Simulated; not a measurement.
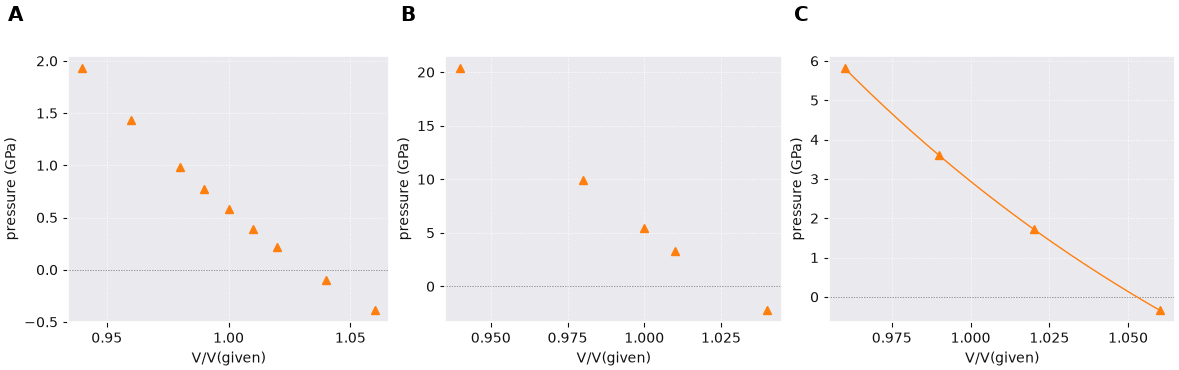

Each panel shows the pressure against V/V(given) for one of these solids: InSe, C2/m (No. 12), 26.1 Å³/atom; KCl, Fm-3m (No. 225), 31.4 Å³/atom; KTaO₃, Pm-3m (No. 221), 12.7 Å³/atom.

Method: periodic Kohn-Sham DFT of a crystal at fixed atoms, scaled to the stated factor times the given cell; pressure positive in compression. Level: PBE.

**Which panel belongs to which solid?**

A is KCl (pressure from −0.388 GPa to 1.934 GPa); B is KTaO₃ (pressure from −2.2 GPa to 20.4 GPa); C is InSe (pressure from −0.340 GPa to 5.816 GPa).

For InSe, limits of the calculation: field gradient without spin-orbit coupling on heavy atoms; the atomic fractions, and in a volume scan the shape, are frozen while scaling, which makes layered, chain and framework solids too stiff.

For KTaO₃, limits of the calculation: field gradient without spin-orbit coupling on heavy atoms; no spin-orbit coupling on heavy atoms.

Time and hardware: 18 timed runs behind this (inputs of 2 to 5 atoms) took 2.1 to 32 s of wall time each (median 2.6 s), on 1 to 2 threads of Arm Neoverse V1 or Intel Xeon Platinum 8488C (Sapphire Rapids). The hosts were shared, so the times are rough. The program was a development build.
